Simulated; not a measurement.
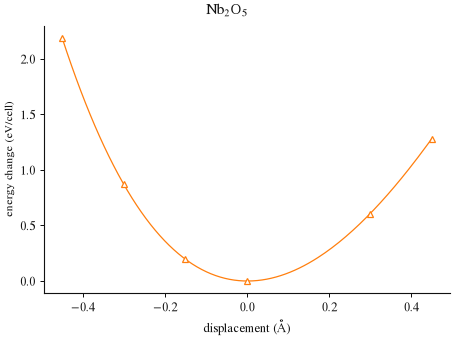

The figure shows the energy change against displacement for Nb₂O₅, space group C2 (No. 5).

Starting cell:
```xyz
7
Lattice="3.0453 -2.5762 0.0038 3.0453 2.5762 0.0038 -2.7523 0.0000 5.0638" Properties=species:S:1:pos:R:3 pbc="T T T"
Nb    2.9867    0.2039    3.5791
Nb    0.3516    0.2039    1.4923
O     1.6691   -1.1247    2.5357
O     0.7978    1.1004    3.2795
O    -1.5809    0.3195    4.8800
O     4.9192    0.3195    0.1915
O     2.5405    1.1004    1.7919
```

Calculation: one atom of a crystal moved along a line, all else fixed, by plane-wave density functional theory with PAW datasets, free energies less that of the undisturbed cell, pressure positive in compression; scalar-relativistic. Level: r2SCAN, no spin polarisation.

- wave cutoff: 500 eV
- k mesh: 8×8×6
- occupations: Gaussian
- smearing width: 0.05 eV
- k shift: (0, 0, 0) (mesh steps)
- start: relaxed
- moved atom: 4
- direction: (0.5774, 0.5774, 0.5774) (Cartesian unit vector)

From this curve and the settings, what does the calculation give for the force along the direction (sum over moved atoms), pressure and gap on the k mesh at the same points?

The force along the direction (sum over moved atoms) falls from 11.4 eV/Å at displacement −0.45 Å to −5.2 eV/Å at 0.45 Å, and changes sign near 0.00 Å. The pressure goes from 14.3 GPa at displacement −0.45 Å to 3.2 GPa at 0.45 Å, not monotonically, with a low of 0.0 GPa at 0.00 Å. The gap on the k mesh stays open and runs from 1.773 eV at displacement −0.45 Å to 2.035 eV at 0.45 Å, with its largest value, 2.380 eV, at 0.30 Å.

```json
{"displacement (Å)": "-0.45", "force along the direction (sum over moved atoms) (eV/Å)": "11.4", "pressure (GPa)": "14.3", "gap on the k mesh (eV)": "1.773"}
{"displacement (Å)": "-0.30", "force along the direction (sum over moved atoms) (eV/Å)": "6.4", "pressure (GPa)": "6.5", "gap on the k mesh (eV)": "2.014"}
{"displacement (Å)": "-0.15", "force along the direction (sum over moved atoms) (eV/Å)": "2.7", "pressure (GPa)": "2.0", "gap on the k mesh (eV)": "2.193"}
{"displacement (Å)": "0.00", "force along the direction (sum over moved atoms) (eV/Å)": "0.0", "pressure (GPa)": "0.0", "gap on the k mesh (eV)": "2.306"}
{"displacement (Å)": "0.30", "force along the direction (sum over moved atoms) (eV/Å)": "-3.8", "pressure (GPa)": "1.1", "gap on the k mesh (eV)": "2.380"}
{"displacement (Å)": "0.45", "force along the direction (sum over moved atoms) (eV/Å)": "-5.2", "pressure (GPa)": "3.2", "gap on the k mesh (eV)": "2.035"}
```

Run times: 6 of the runs behind this (r2SCAN single point; inputs of 7 atoms) needed 29 to 96 s of wall time each (median 87 s), on 2 threads of Arm Neoverse V2 or Intel Xeon at 2.5 GHz (Skylake/Cascade Lake). Launch command: `dft run input.yaml --threads 2 --pin off --max-ram 5120MiB --backend cpu --events-out ev --progress --plain --runs-dir out`. The hosts were shared with other jobs. The program was a development build.
